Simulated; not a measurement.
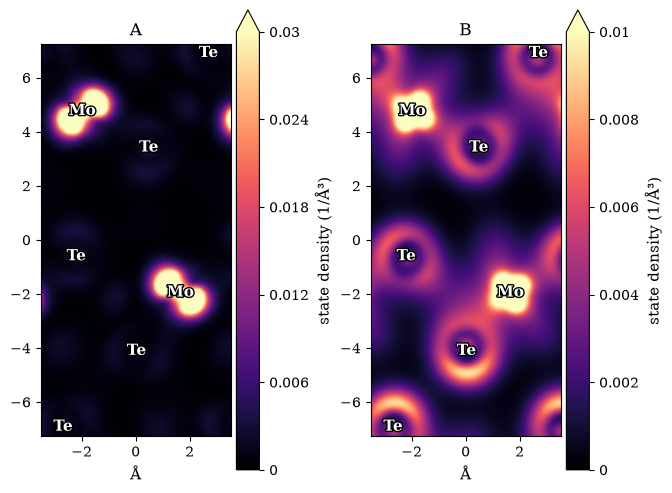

Te$_{2}$Mo: densities of the states in two energy windows, on the (010) plane of the conventional cell.

Space group P2_1/m; the calculation finds a residual pressure of about 3 GPa at this fixed cell. Spin-orbit coupling, left out here, splits and shifts the levels of such heavy elements, by tenths of an eV up to several eV.

All numbers below come from DFT PBE, scalar-relativistic, plane waves, PAW.

Core electrons are frozen (PAW), so the fields are smoothed inside the atomic spheres.

Match the panels to the energy ranges (zero at the Fermi level): −4.0 to −2.0 eV and 0.0 to +1.2 eV.

Panel A: 0.0 to +1.2 eV, the empty states just over the Fermi level, mainly Mo 4d (65 %) and Te 5p (35 %).
Panel B: −4.0 to −2.0 eV, the middle third of the occupied valence band, mainly Te 5p (55 %) and Mo 4d (40 %).
The characters are Löwdin shares on a minimal set of atomic orbitals.

Run time: 32 s on 2 threads of Intel(R) Xeon(R) 6975P-C (Granite Rapids), with other jobs on the host, peak memory 1.5 GiB.
